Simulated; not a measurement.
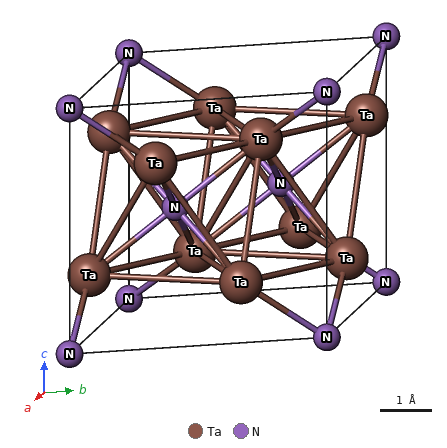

Drawn in the ball-and-stick manner and seen slightly off an axis. Atoms at the boundary of the conventional unit cell (the box) are drawn once for each face, edge or corner they touch.

Ta2N, space group P-31m (No. 162), a = 5.30 Å, b = 5.30 Å, c = 4.94 Å, α = 90.00°, β = 90.00°, γ = 120.00°.

Electronic-structure method: DFT PBEsol, scalar-relativistic, plane waves, PAW. Parameters: a kinetic-energy cutoff of 420 eV, a 12×12×8 mesh of k-points, Gaussian smearing of 0.1 eV, no spin polarisation.

### Does it come out as a metal, or with a gap?

No gap: in this calculation bands cross the Fermi level.

### What is the pressure at this volume?

The computed pressure is -5.3 GPa (stretched: it would shrink).

Provenance: a structure listed in the Materials Project. Earlier steps of the study, as a rule a relaxation of our own, may have changed the cell and positions, so they can lie some per cent off the listed ones. The program was used for an electronic-structure calculation on it.

At this level of theory the run's own cell isn't at rest (stretched, at -5 GPa), so its distances can differ from those at equilibrium, the more so the softer the solid.

A run of the PBEsol single point behind this (9 atoms in its input) took 39 s of wall time on 2 threads of Arm Neoverse V1, with a peak memory of 0.8 GiB. The command was `dft run input.yaml --threads 2 --pin off --max-ram 5120MiB --backend cpu --events-out ev --progress --plain --runs-dir out`. The host was shared, and the program was a development build.
